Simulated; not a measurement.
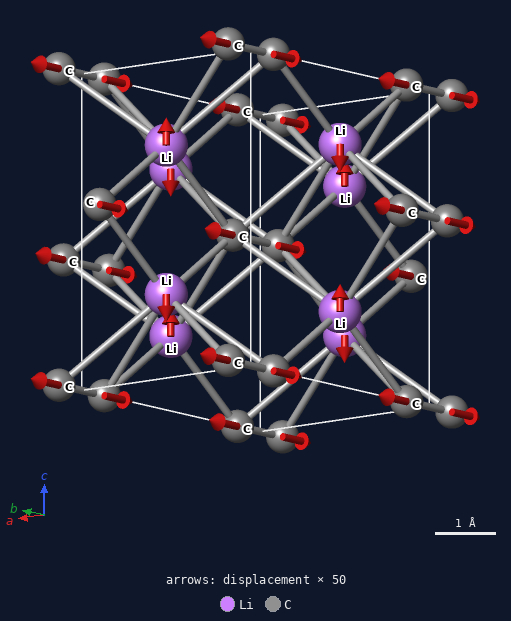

This is a relaxation of solid LiC (set up in Immm) (coarse preliminary run). The starting structure is drawn; red arrows show the displacements (the part carried along by the change of the cell is left out), 50 times their true length.

The picture is a ball-and-stick view of the conventional cell (2 times the calculation's cell), seen from a free direction. Lengths and directions refer to the drawn axes.

Level of theory: DFT PBE, scalar-relativistic, plane waves, PAW. (plane-wave cutoff 420 eV; k-point mesh 6 × 6 × 6; occupations gaussian; smearing width 0.1 eV; no spin polarisation; cell and atoms relaxed; force threshold 0.05 eV/Å; at most 70 steps)

Which element moves most?

Carbon: up to 0.015 Å, against 0.010 Å for lithium.

Describe the change and its energy.

The largest moves relative to the cell, 0.015 Å, are those of C atoms. By element the largest moves are C 0.015 Å, Li 0.010 Å. The drawn cell changes as follows: a 3.652 → 3.631 Å (−0.6 %), b 4.831 → 4.834 Å (+0.1 %), c 5.434 → 5.375 Å (−1.1 %); the volume changes by −1.6 %. Among the contacts that change: C–C 1.226 → 1.258 Å, C–Li 2.402 → 2.383 Å, C–Li 2.212 → 2.198 Å, Li–Li 2.565 → 2.556 Å. The space group stays Immm (No. 71). The energy falls by 11.3 meV per atom in 2 accepted moves (3 points after the start). Largest force component: 2.7 eV/Å at the start, 0.016 eV/Å at the end. The pressure goes from 2.69 to −0.10 GPa. The SCF was repeated once at an unchanged geometry on a basis and grid sized afresh for the cell, which shifted the energy by 0.2 meV per atom at most.

Cost: the PBE cell relaxation behind this (4 atoms in its input) took 3.6 s on 2 threads of Arm Neoverse V2, with a peak memory of 0.39 GiB. The command was `dft run input.yaml --threads 2 --pin off --max-ram 5120MiB --backend cpu --events-out ev --progress --plain --runs-dir out`. The host was shared with other jobs. The program was a development build.
